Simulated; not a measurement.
Consider CrGa15P16 (cell charge −1, with a compensating background) (cell with a defect).

The calculation's input:

```
crystal:
  lattice:
    - [-5.5051169764, 5.5051169764, -5.5051169764]
    - [5.5051169764, -5.5051169764, -5.5051169764]
    - [-5.5051169764, -5.5051169764, 5.5051169764]
  atoms:
    - { symbol: Cr, position: [0.0, 0.25, 0.75], spin: 3.0 }
    - { symbol: Ga, position: [0.7503656489, 0.25, 0.999692016] }
    - { symbol: Ga, position: [0.5, 0.25, 0.25] }
    - { symbol: Ga, position: [0.249692016, 0.0003656489, 0.75] }
    - { symbol: Ga, position: [0.249692016, 0.25, 0.5003656489] }
    - { symbol: Ga, position: [1.0, 1.0003656489, 0.999692016] }
    - { symbol: Ga, position: [0.750307984, 0.000307984, 0.2506736329] }
    - { symbol: Ga, position: [0.5, 0.75, 0.75] }
    - { symbol: Ga, position: [0.5006736329, 0.000307984, 0.500307984] }
    - { symbol: Ga, position: [0.2496343511, 0.7493263671, 0.9996343511] }
    - { symbol: Ga, position: [0.0, 0.75, 0.25] }
    - { symbol: Ga, position: [0.7503656489, 0.499692016, 0.75] }
    - { symbol: Ga, position: [0.750307984, 0.7506736329, 0.500307984] }
    - { symbol: Ga, position: [0.4993263671, 0.4996343511, 0.9996343511] }
    - { symbol: Ga, position: [0.2496343511, 0.4996343511, 0.2493263671] }
    - { symbol: Ga, position: [0.0, 0.499692016, 0.5003656489] }
    - { symbol: P, position: [0.0, 0.4960427844, 0.75] }
    - { symbol: P, position: [0.7498753459, 0.4998958539, -0.0001041461] }
    - { symbol: P, position: [0.5000205079, 0.5001246541, 0.2500205079] }
    - { symbol: P, position: [0.2460427844, 0.25, 0.75] }
    - { symbol: P, position: [0.2498958539, 0.4998958539, 0.4998753459] }
    - { symbol: P, position: [0.0, 0.25, -0.0039572156] }
    - { symbol: P, position: [0.7501041461, 0.25, 0.2499794921] }
    - { symbol: P, position: [0.4999794921, 0.0001041461, 0.75] }
    - { symbol: P, position: [0.4999794921, 0.25, 0.5001041461] }
    - { symbol: P, position: [0.2498958539, -0.0001246541, -0.0001041461] }
    - { symbol: P, position: [0.0, 0.0001041461, 0.2499794921] }
    - { symbol: P, position: [0.7501041461, 0.7499794921, 0.75] }
    - { symbol: P, position: [0.7539572156, 0.0039572156, 0.5039572156] }
    - { symbol: P, position: [0.5000205079, 0.7500205079, 0.0001246541] }
    - { symbol: P, position: [0.2501246541, 0.7500205079, 0.2500205079] }
    - { symbol: P, position: [0.0, 0.7499794921, 0.5001041461] }
  host:
    lattice:
      - [0.0, 2.7525584882, 2.7525584882]
      - [2.7525584882, 0.0, 2.7525584882]
      - [2.7525584882, 2.7525584882, 0.0]
    atoms:
      - { symbol: Ga, position: [0.0, 0.0, 0.0] }
      - { symbol: P, position: [0.25, 0.25, 0.25] }
total_charge: -1
basis:
  ecutwfc: 420
  xc_grid: 2
kpoints:
  mp_grid: { grid: [2, 2, 2], shift: [0.5, 0.5, 0.5] }
hamiltonian:
  xc: pbe
scf:
  occupations: { method: gaussian, width: 0.01 }
output:
  forces: true
  stress: false
  eigenvalues: true
  populations: true
  charged_corrections:
    defect_position: [0.0, 0.25, 0.75]
    epsilon: [[12.8535, 0.0, 0.0], [0.0, 12.8535, 0.0], [0.0, 0.0, 12.8535]]
  write_density: true
  write_potential: true
  elf: true
  volumetric_format: npy
magnetization:
  spin_polarized: true
relax:
  adjacent_minimum: "off"
  f_tol: 0.025
  max_steps: 45
```

Command:

```sh
dft run input.yaml --threads 4 --pin off --max-ram 10240MiB --backend cpu --events-out ev --progress --plain --runs-dir out
```

The fields are those of the run's last geometry, not of the input's.

Spin-polarised.

All numbers below come from DFT PBE, scalar-relativistic, plane waves, PAW.

> Predict the valence pseudo-density, electron localisation function and spin density between the atoms.

Ga–P (2.38 Å): ρ at the midpoint is about 0.52 e/Å³; the ELF peaks at about 0.90 in the valence shell of P, 0.7 Å from its nucleus, and is about 0.75 at the midpoint.
Cr–P (2.37 Å): the density is about 0.53 e/Å³ at the midpoint; the ELF peaks at about 0.90 in the valence shell of P, 0.7 Å from its nucleus, and is about 0.60 at the midpoint.
The spin density sits on Cr: +2.9 μB in one cell of 32 atoms: a single local moment. The cell of the calculation (32 atoms) carries 4.0 μB of net spin moment.

> Does the calculation give a band gap?

It has no gap at the Fermi level at this level of theory.

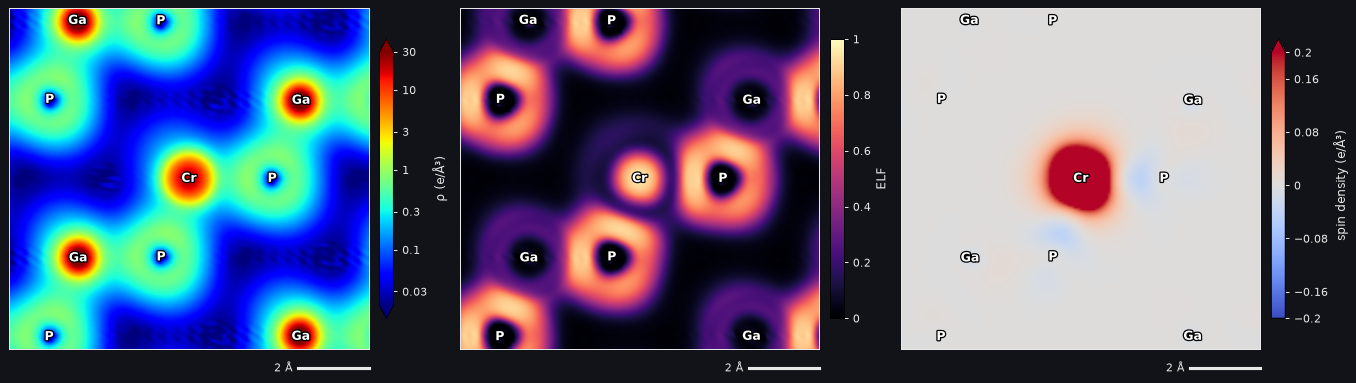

Computed valence pseudo-density, electron localisation function and spin density on the (101̄) plane of the calculation cell, in this order. 

Timing: a run of the PBE relaxation behind this (32 atoms in its input) needed 2.5 min on 4 threads of Arm Neoverse V1, with a peak memory of 2.4 GiB. The machine was shared, and the program was a development build.
